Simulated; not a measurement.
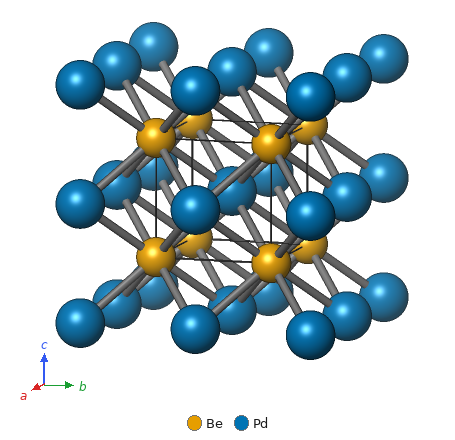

Ball-and-stick drawing of the structure, looking slightly off an axis. The conventional unit cell is drawn as a box. Atoms of adjacent cells appear where they bond to atoms in the box.

BePd, caesium chloride (CsCl, B2) type, space group Pm-3m (No. 221), a = 2.829 Å, b = 2.829 Å, c = 2.829 Å, α = 90.00°, β = 90.00°, γ = 90.00°. Starting structure: a structure as deposited in the Crystallography Open Database. Earlier steps of the study may have refined or changed the cell and positions. It was run through an electronic-structure code as a DFT input.

This one geometry was computed with an electronic-structure code (DFT, plane waves, PAW) at four levels of theory: PBE with spin-orbit coupling, PBE, r2SCAN and PBEsol.

Question: Which level gives the highest pressure at this volume, and what does that say about its equilibrium volume?

Answer: Highest: PBE with spin-orbit coupling (-0.1 GPa) and PBE (0.0 GPa), which points to the largest equilibrium volume. Lowest, with the smallest volume: PBEsol (-5.9 GPa). Levels within 0.5 GPa of each other can't be told apart.

Question: How does the band gap change with the level of theory?

Answer: All levels give a metal.

Question: Collect the results in a table.

Answer:
| level | cutoff (eV) | k-mesh of the run's cell | gap (eV) | pressure (GPa) |
| --- | --- | --- | --- | --- |
| PBE with spin-orbit coupling | 420 | 14×14×14 | metal | -0.1 |
| PBE | 420 | 14×14×14 | metal | 0.0 |
| r2SCAN | 500 | 14×14×14 | metal | -3.1 |
| PBEsol | 420 | 14×14×14 | metal | -5.9 |

Gaps are taken on the k-mesh, the band path or extra points of each run.

Wall-clock times with 2 atoms in the input: PBE single point with spin-orbit coupling, 9.2 s; PBEsol single point, 10 s; r2SCAN single point, 12 s; PBE single point, 17 s. They ran on one thread of Arm Neoverse V1 (where recorded). Launch command of the longest: `dft run input.yaml --threads 1 --pin off --max-ram 2560MiB --backend cpu --events-out ev --progress --plain --runs-dir out`. Each time covers all that its run computed. Some hosts were shared, so the times are rough. The program was a development build.
